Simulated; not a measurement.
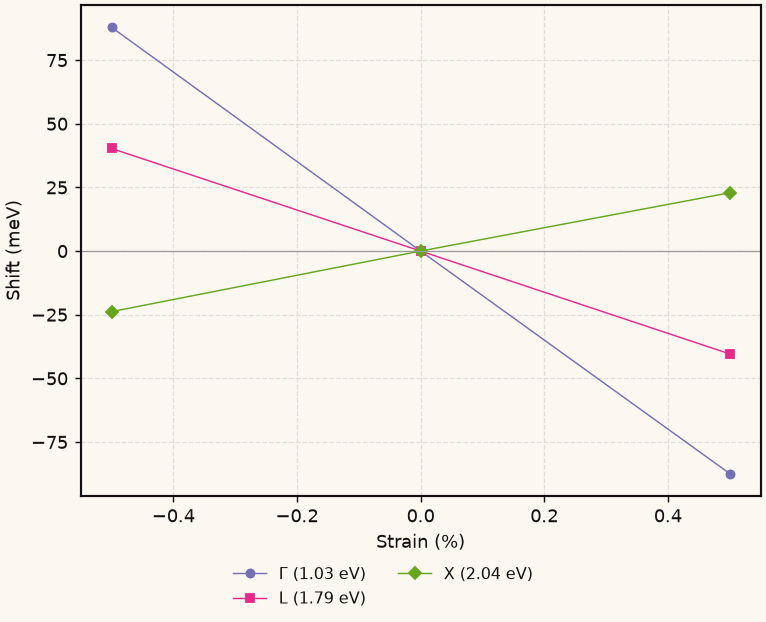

Shifts of the lowest conduction level at the points named, against the centre of the valence top at Γ (unstrained energies in the legend).

System: zincblende InP, space group F-43m, 2 atoms in the primitive cell, in a cell relaxed beforehand; cubic a = 5.907 Å. Here all lengths are changed by ±0.5 %, and the atoms are carried along without relaxing. Computed with an electronic-structure code: r2SCAN, built-in PAW set, no spin polarisation, no spin-orbit coupling, 6×6×6 k mesh, 500 eV cutoff, fixed occupations.

Question: How fast does each conduction level move?

Answer: For each 1 % of strain: −175 meV at Γ, −81 meV at L and +47 meV at X. Over dlnV = 3 % that gives deformation potentials of −5.8 eV at Γ, −2.7 eV at L and +1.6 eV at X, against the valence top.

Spin-orbit coupling is left out, which matters for In. The PAW data sets were made with another functional. LDA, GGA and most meta-GGA functionals understate gaps.

Run times: 3 timed runs behind this (inputs of 2 atoms) took 5.4 to 5.5 s of wall time each, on one thread of Arm Neoverse V1. The hosts were shared with other jobs. The program was a development build.
